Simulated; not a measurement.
A periodic structure is given below.

```
CELL_PARAMETERS angstrom
4.39385 0.00000 0.00000
-2.19692 3.80519 0.00000
0.00000 0.00000 10.46269
ATOMIC_POSITIONS crystal
Ga 0.00000 0.00000 0.81440
Ga 0.66667 0.33333 0.47151
Ga 0.33333 0.66667 0.12862
Sb 0.33333 0.66667 0.90012
Sb 0.00000 0.00000 0.55723
Sb 0.66667 0.33333 0.21434
```

Say what kind of structure these coordinates give.

Its composition is GaSb. The atoms follow space group P3m1 (No. 156); the Bravais lattice is primitive hexagonal. Content of the cell: 3 Ga, 3 Sb (Z = 3). Ga is surrounded by four Sb in a distorted tetrahedral arrangement at 2.39 to 2.69 Å. The neighbours of Sb are four Ga in a distorted tetrahedral arrangement at 2.39 to 2.69 Å. The bonds build a three-dimensional framework.

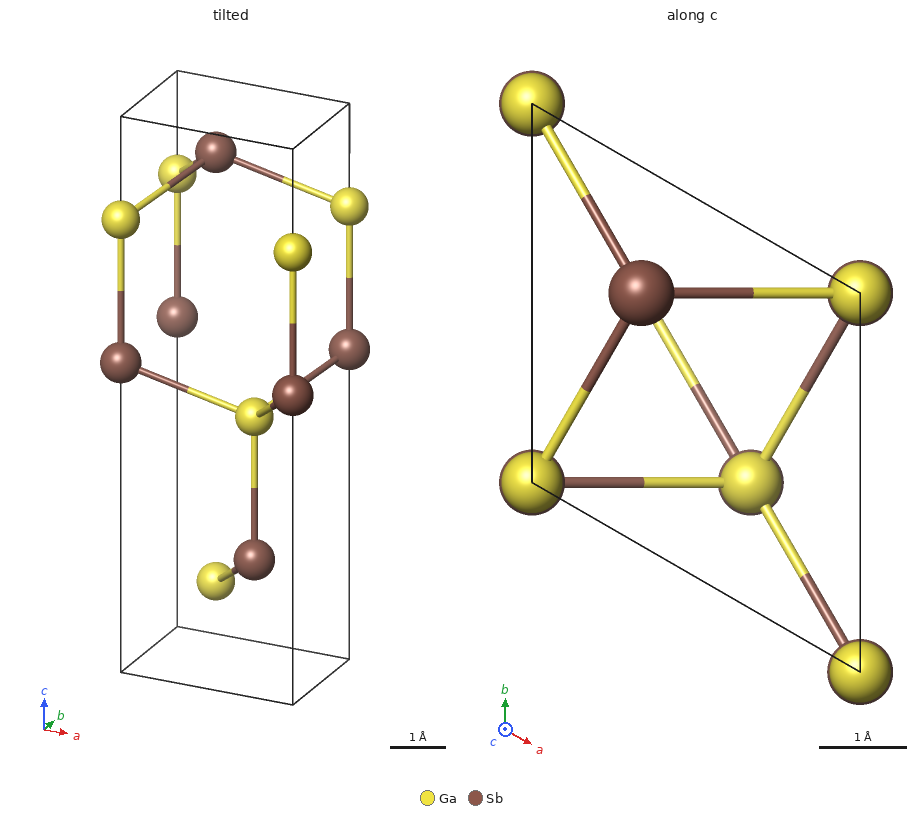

Crystal structure, ball-and-stick style, seen slightly off an axis and along the c axis. One conventional unit cell is framed, with atoms on its boundary repeated.

The initial geometry was a structure as deposited in the Crystallography Open Database. The crystal was then opened or pressed together across a cut. It was run through an electronic-structure code as a DFT input.

At this level of theory the cell isn't at rest (force components up to 1.5 eV/Å), so its distances can differ from those at equilibrium, the more so the softer the solid.

Cost: a run of the PBE single point behind this (6 atoms in its input) took 42 s of wall time on 2 threads of Intel Xeon Platinum 8488C (Sapphire Rapids), with a peak memory of 1.2 GiB. The command was `dft run input.yaml --threads 2 --pin off --max-ram 5120MiB --backend cpu --events-out ev --progress --plain --runs-dir out`. The host was shared, so the time is rough. The program was a development build.
